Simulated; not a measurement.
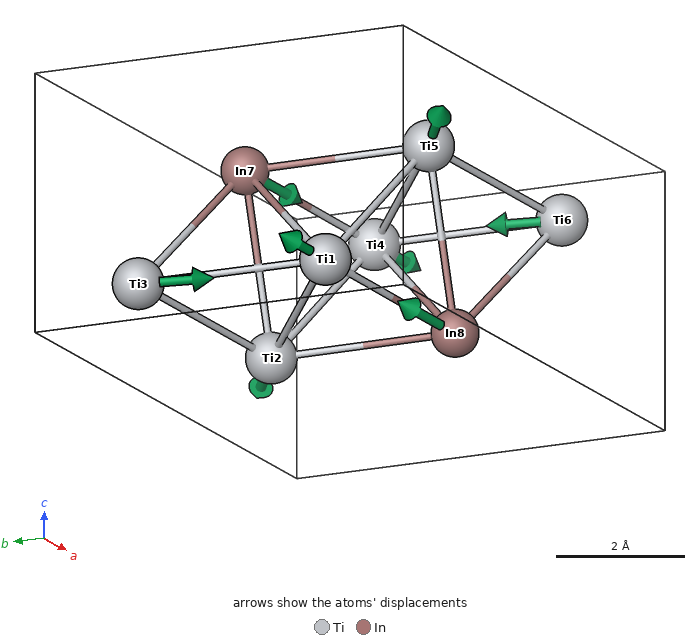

The lowest optical mode of crystalline Ti3In, space group P6₃/mmc (No. 194), at the zone centre. The green arrows are the displacements of the atoms (eigenvector over the root of the mass), of arbitrary overall length and sign. The picture is a ball-and-stick view of the cell of the calculation, seen from a free direction.

The calculation used an electronic-structure code, DFT PBE, scalar-relativistic, plane waves, PAW.

Input
```yaml
crystal:
  lattice:
    - [5.9324984218, 0.0, 0.0]
    - [-2.9662492109, 5.1376943412, 0.0]
    - [0.0, 0.0, 4.7987629416]
  atoms:
    - { symbol: Ti, position: [0.1638341183, 0.3276682367, 0.25] }
    - { symbol: Ti, position: [0.6723317633, 0.8361658817, 0.25] }
    - { symbol: Ti, position: [0.1638341183, 0.8361658817, 0.25] }
    - { symbol: Ti, position: [0.8361658817, 0.6723317633, 0.75] }
    - { symbol: Ti, position: [0.3276682367, 0.1638341183, 0.75] }
    - { symbol: Ti, position: [0.8361658817, 0.1638341183, 0.75] }
    - { symbol: In, position: [0.3333333333, 0.6666666667, 0.75] }
    - { symbol: In, position: [0.6666666667, 0.3333333333, 0.25] }
basis:
  ecutwfc: 420
kpoints:
  mp_grid: { grid: [6, 6, 8] }
hamiltonian:
  xc: pbe
scf:
  occupations: { method: fermi_dirac, width: 0.15 }
output:
  eigenvalues: true
phonons:
  method: dfpt
  eigenvectors: true
  qmesh: [1, 1, 2]
  temperatures: { t_max: 1000, t_step: 100 }
  qpath:
    path:
      - [[0.0, 0.0, 0.0], [0.5, 0.0, 0.0], [0.33333333, 0.33333333, 0.0], [0.0, 0.0, 0.0], [0.0, 0.0, 0.5], [0.5, 0.0, 0.5], [0.33333333, 0.33333333, 0.5], [0.0, 0.0, 0.5]]
      - [[0.5, 0.0, 0.5], [0.5, 0.0, 0.0]]
      - [[0.33333333, 0.33333333, 0.5], [0.33333333, 0.33333333, 0.0]]
    npoints: 8
```

Run as
```bash
dft run input.yaml --threads 1 --pin off --max-ram 2560MiB --backend cpu --events-out ev --progress --plain --runs-dir out
```

The frequencies depend somewhat on the k-mesh and the smearing.

Is this crystal at a minimum with respect to the drawn distortion?

Answer. Yes: this softest mode has a real frequency, and so have all others here. That speaks for this wave vector alone: the rest of the zone isn't judged here. This is the E₂g mode (doubly degenerate; one member of the set is drawn) at 80 cm⁻¹, the lowest optical level, Raman-active by symmetry. Atoms of one kind move against one another, with no net shift of any sublattice; the kinetic energy is shared as In 54 %, Ti 46 %.

Timing: a run of the PBE phonon calculation behind this took 28 min on one thread of Intel Xeon at 2.5 GHz (Skylake/Cascade Lake), with a peak memory of 1.7 GiB. The host was shared with other jobs. The program was a development build.
